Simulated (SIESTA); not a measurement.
System: BiClO (space group P4/nmm).

How it was computed, with SIESTA 5.4.2: DFT in numerical atomic orbitals with pseudopotentials, no spin polarisation; energies at scaled volumes of the given cell, shape and fractions fixed, counted from the fit's minimum, third-order Birch-Murnaghan fit. All runs: no spin polarisation.

- occupations: Fermi–Dirac
- smearing width: 0.05 eV
- potentials: PseudoDojo 0.4 standard, converted to PSML, two zetas on semicore shells

Settings that differ: PBEsol: k mesh 7×7×4; LDA: k mesh 5×5×3.

Describe the result: the pressure against volume, with one curve for each functional. The cases: PBEsol; LDA.

The fitted equilibrium volumes, smallest first, are LDA 18.410, PBEsol 18.934 Å³/atom. The fitted bulk moduli, smallest first, are PBEsol 100.6, LDA 108.9 GPa. For PBEsol, the pressure falls from 10.44 GPa at volume 17.38 Å³/atom to −3.19 GPa at 19.60 Å³/atom, and changes sign near 18.94 Å³/atom. For LDA, the pressure falls from 7.12 GPa at volume 17.38 Å³/atom to −5.90 GPa at 19.60 Å³/atom, and changes sign near 18.41 Å³/atom.

PBEsol:
```tsv
volume (Å³/atom)	pressure (GPa)
17.38	10.44
17.75	7.54
18.12	4.90
18.49	2.51
18.86	0.39
19.23	-1.50
19.60	-3.19
```

LDA:
```tsv
volume (Å³/atom)	pressure (GPa)
17.38	7.12
17.75	4.32
18.12	1.78
18.49	-0.47
18.86	-2.50
19.23	-4.29
19.60	-5.90
```

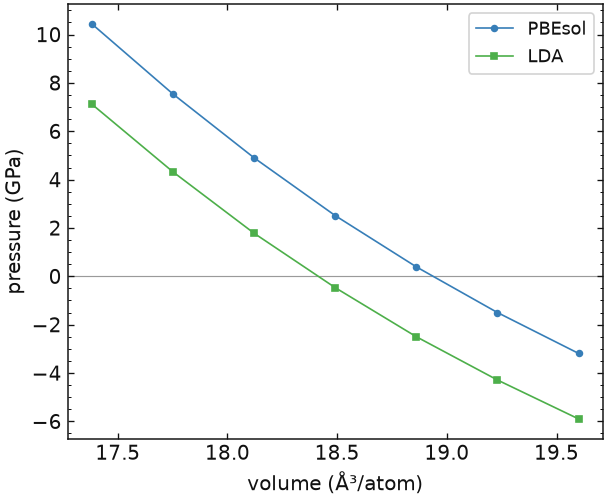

Limits of the calculation: mulliken charges of long orbitals; spin-orbit coupling left out, heavy elements; the atomic fractions, and in a volume scan the shape, are frozen while scaling, which makes layered, chain and framework solids too stiff.

Wall times with 6 atoms in the input: LDA single point (7 runs), 1.8 to 2.8 min each; PBEsol single point (7 runs), 4.9 to 5.7 min each; LDA equation of state, 14 min; PBEsol equation of state, 38 min. They ran on one thread of AMD EPYC 7R43 (Zen 3) or Intel Xeon at 2.5 GHz (Skylake/Cascade Lake). Each time covers all that its run computed. The hosts were shared, so the times are rough.
